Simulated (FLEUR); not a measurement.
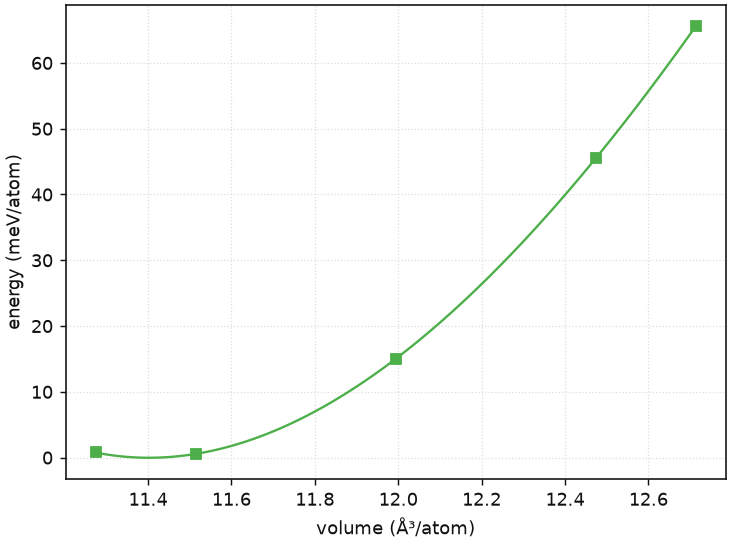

Plotted: energy against volume for Cu, space group Cmcm (No. 63).

Cell as given: a = 4.159 Å, b = 4.159 Å, c = 2.475 Å, α = 90.00°, β = 90.00°, γ = 145.93°; 2 atoms.

Method: all-electron LAPW DFT, no spin polarisation; energies at scaled volumes of the given cell, shape and fractions fixed, counted from the fit's minimum, third-order Birch-Murnaghan fit (FLEUR MaX-R8.1 (later development tree)). Level: LDA.

k mesh 11×11×11; occupations Fermi–Dirac; smearing width 0.05 eV; potentials all electron; program settings basis FLAPW, kmax 4.73 1/bohr.

The numbers behind the figure:

```csv
volume (Å³/atom),energy (meV/atom)
11.27,0.79
11.51,0.59
11.99,15.01
12.47,45.50
12.71,65.56
```

Caveats: the atomic fractions, and in a volume scan the shape, are frozen while scaling, which makes layered, chain and framework solids too stiff.
